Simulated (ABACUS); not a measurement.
## A series of single points on NdAl

System: NdAl (Pm-3m, 2 atoms in the cell).
Method: Kohn-Sham DFT of a periodic cell, PBE, PseudoDojo NC SR 0.4.1 PBE standard, lanthanides 3+ (f in core), spin-polarised (ABACUS 3.10.1).

The 7 runs differ only in the geometry, by an even scaling of the cell at fixed fractional positions. The structure derives from an entry of the Crystallography Open Database.

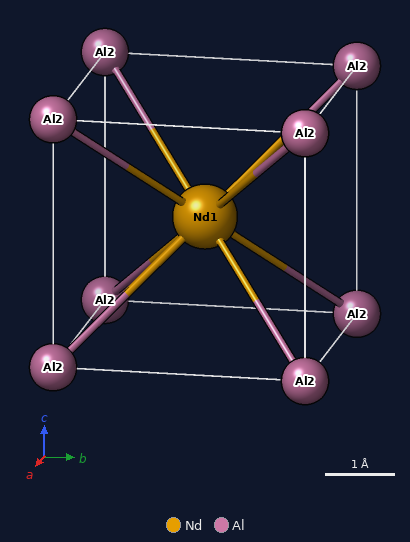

Figure 1. The structure of run 4 (ball-and-stick view of the cell of the calculation, seen slightly off an axis; atoms are numbered from 1 in the order of the input).

### Input of run 4
```
INPUT_PARAMETERS
suffix              NdAl
calculation         scf
basis_type          pw
pseudo_dir          ./
symmetry            1
dft_functional      pbe
ecutwfc             49
pseudo_rcut         10
nspin               2
nbands              11
ks_solver           dav
smearing_method     fd
smearing_sigma      0.00367493
scf_thr             1e-08
scf_nmax            100
mixing_type         broyden
mixing_beta         0.4
cal_force           1
cal_stress          1
kpar                4
```

### File STRU of run 4
```
ATOMIC_SPECIES
Nd 144.2420 Nd.upf
Al 26.9815 Al.upf

LATTICE_CONSTANT
1.8897261246

LATTICE_VECTORS
3.7300000000 0.0000000000 0.0000000000
0.0000000000 3.7300000000 0.0000000000
0.0000000000 0.0000000000 3.7300000000

ATOMIC_POSITIONS
Direct

Nd
0.0
1
0.5000000000 0.5000000000 0.5000000000 1 1 1 mag 0

Al
0.0
1
0.0000000000 0.0000000000 0.0000000000 1 1 1 mag 0
```

### File KPT of run 4
```
K_POINTS
0
Gamma
7 7 7 0 0 0
```

Command:
```bash
OMP_NUM_THREADS=1 mpirun -np 4 abacus > log
```

Run 5 differs from it as follows:
```diff
-3.7300000000 0.0000000000 0.0000000000
-0.0000000000 3.7300000000 0.0000000000
-0.0000000000 0.0000000000 3.7300000000
+3.7547027067 0.0000000000 0.0000000000
+0.0000000000 3.7547027067 0.0000000000
+0.0000000000 0.0000000000 3.7547027067
```

### Results, with one run withheld

```csv
run,volume per atom (Å³),"free energy per atom, from the lowest run given (meV)",pressure (GPa)
1,24.391,12.63,3.36
2,24.910,4.11,1.91
3,25.429,0.04,0.61
4,25.948,0.00,−0.58
5,26.467,?,?
6,26.985,10.52,−2.61
7,27.504,20.41,−3.49
```

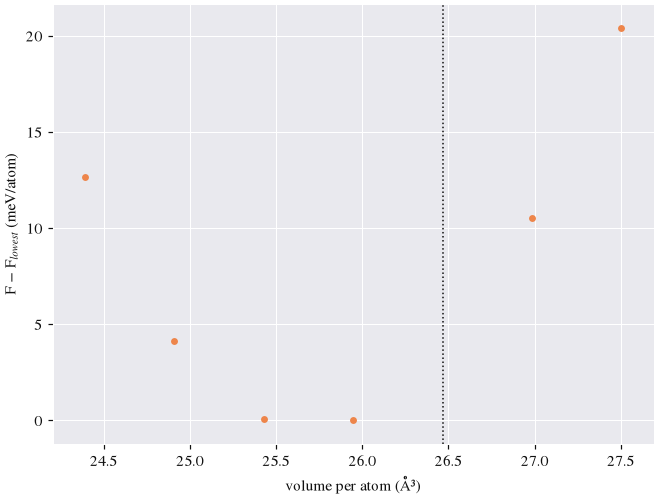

Figure 2. Free energy per atom of the runs given; the dotted line marks run 5.

What should run 5 give?

A cubic polynomial in V^(−2/3) (the Birch–Murnaghan form), fitted to the 6 runs given, misses them by under 0.01 meV per atom. With x = V^(−2/3) − 0.11446 Å⁻², it reads F = −0.3326 − 630.36 x + 8.0041e+05 x² − 1.505e+05 x³ (meV per atom). At run 5 it gives 3.62 meV per atom, and the run itself gives 3.61. The slope of the fit gives a pressure −dF/dV of −1.64 GPa there, and the run prints −1.65 GPa. The fit has its minimum at 25.691 Å³ per atom, where V d²F/dV² gives 58.5 GPa: the bulk modulus at this level, since symmetry fixes the shape and the positions.

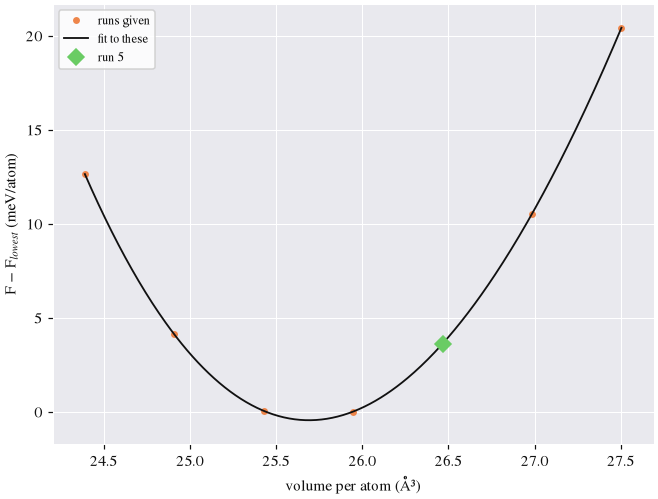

Figure 3. The fit and the withheld run.

### Some lines of the output (run 5)
```
[...]
 E_Fermi        0.6956784578         9.4651910023
 E_Fermi        0.6941574376         9.4444964611
 E_Fermi        0.6942789618         9.4461498814
 E_Fermi        0.6946844005         9.4516661585
 E_Fermi        0.6946206283         9.4507984930
 E_Fermi        0.6945969484         9.4504763113
 E_Fermi        0.6945326161         9.4496010261
 E_Fermi        0.6945399814         9.4497012358
 E_KS(sigma->0) -81.1264713647       -1103.7822691937
 E_Fermi        0.6945517889         9.4498618852
 final etot is -1103.7855275 eV
 EFERMI = 9.4498618852 eV
 TOTAL-PRESSURE: -16.490068 KBAR
 !FINAL_ETOT_IS -1103.7855274914300026 eV
```

Notes: Points of doubt noted for this run: f electrons in core.

Run times: 7 timed runs behind this (PBE equation of state; inputs of 2 atoms) took 3 to 5.5 s of wall time each (median 3.1 s), on 4 MPI ranks of Intel Xeon Platinum 8488C (Sapphire Rapids). The hosts were shared with other jobs, which can slow a run.
